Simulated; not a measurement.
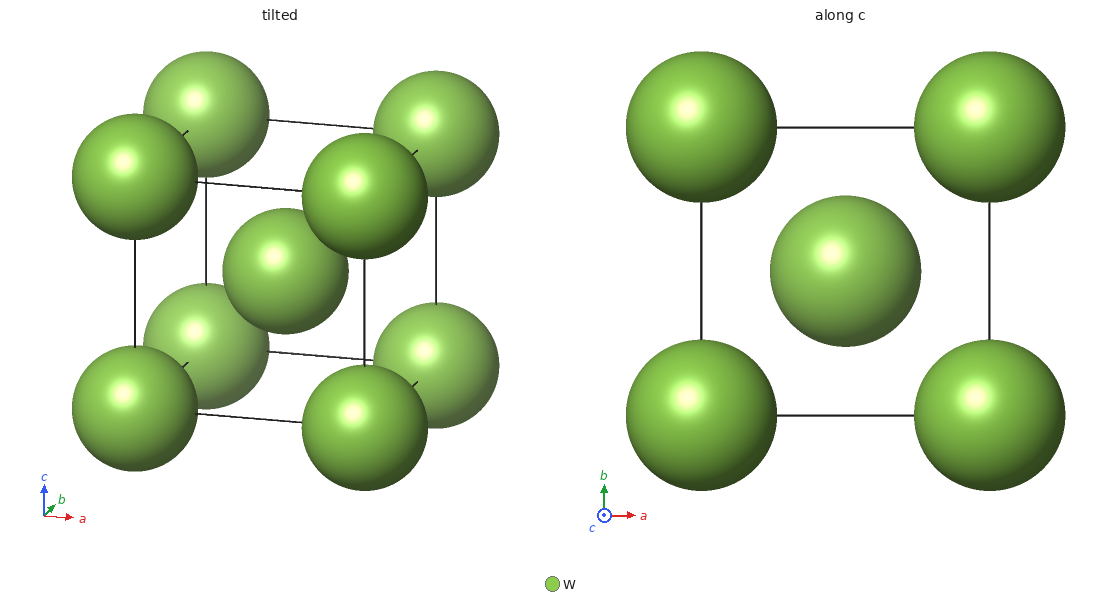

Crystal structure, spheres-only style, seen slightly off an axis and along the c axis. Lines trace the edges of the conventional unit cell.

The element is tungsten. Space group: Im-3m (No. 229). Lattice: body-centred cubic. This arrangement goes by the name body-centred cubic (W type). The cell holds two atoms. W is coordinated by eight W in a cubic arrangement. Not all metal-metal contacts are counted.

The initial geometry was a structure listed in the Materials Project, with elements exchanged, so it need not be a known form of the compound. It is drawn as it came out of a relaxation with DFT PBE, scalar-relativistic, plane waves, PAW.

The PBE cell relaxation behind this (2 atoms in its input) took 18 s of wall time on one thread of AMD EPYC 7R43 (Zen 3), with a peak memory of 0.4 GiB. The host was shared, so the time is rough. The program was a development build.
